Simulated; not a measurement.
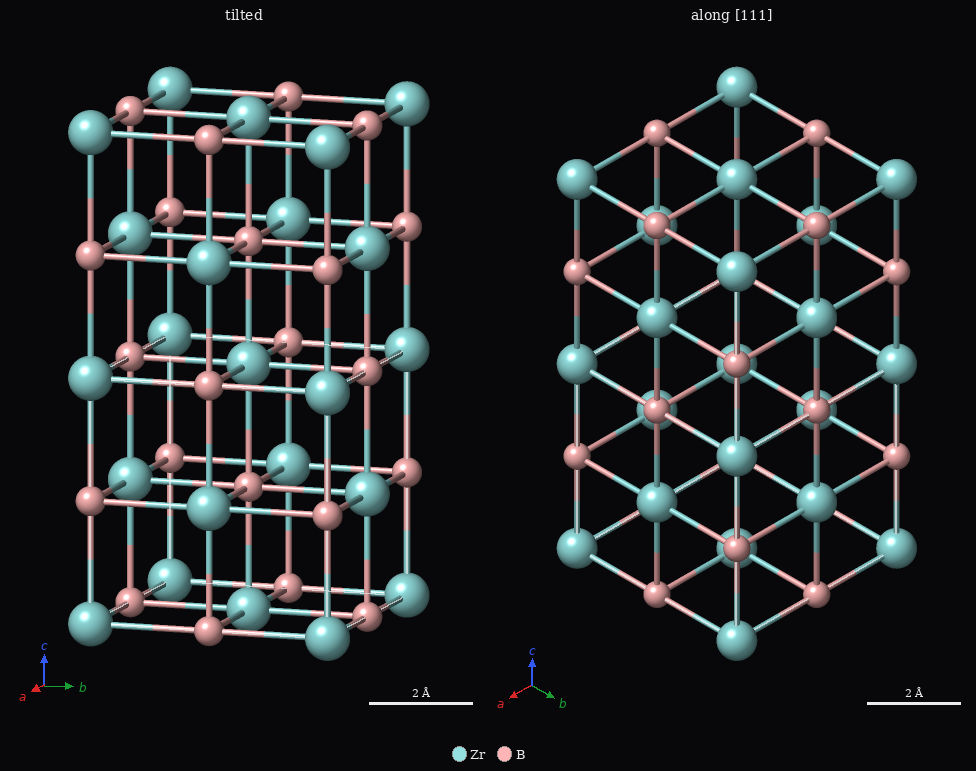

The crystal in a ball-and-stick representation, seen slightly off an axis and along [111]. A block of 1×1×2 cells is shown, with one conventional unit cell in solid outline. Cell: a = 4.863 Å, b = 4.863 Å, c = 4.863 Å, α = 90.00°, β = 90.00°, γ = 90.00°.

What is this?

Its composition is ZrB. Space group: Fm-3m (No. 225). Lattice: face-centred cubic. The arrangement is known as rock salt (NaCl type). One cell contains 4 Zr, 4 B, 8 atoms in all. Each Zr has six B in an octahedral arrangement at about 2.4 Å. B is linked to six Zr in an octahedral arrangement at about 2.4 Å. Some metal-metal contacts may not be counted. The bonds build a three-dimensional framework.

The cell started as a structure based on an entry of the Crystallography Open Database. The geometry comes from a coarse first relaxation with the program, DFT PBE+D3(BJ), scalar-relativistic, plane waves, PAW.

The PBE+D3(BJ) cell relaxation behind this (2 atoms in its input) needed 1.7 s of wall time on 2 threads (processor not recorded). Command: `dft run input.yaml --threads 2 --pin off --max-ram 6144MiB --backend cpu --events-out ev --progress --plain --runs-dir out`. The program was a development build.
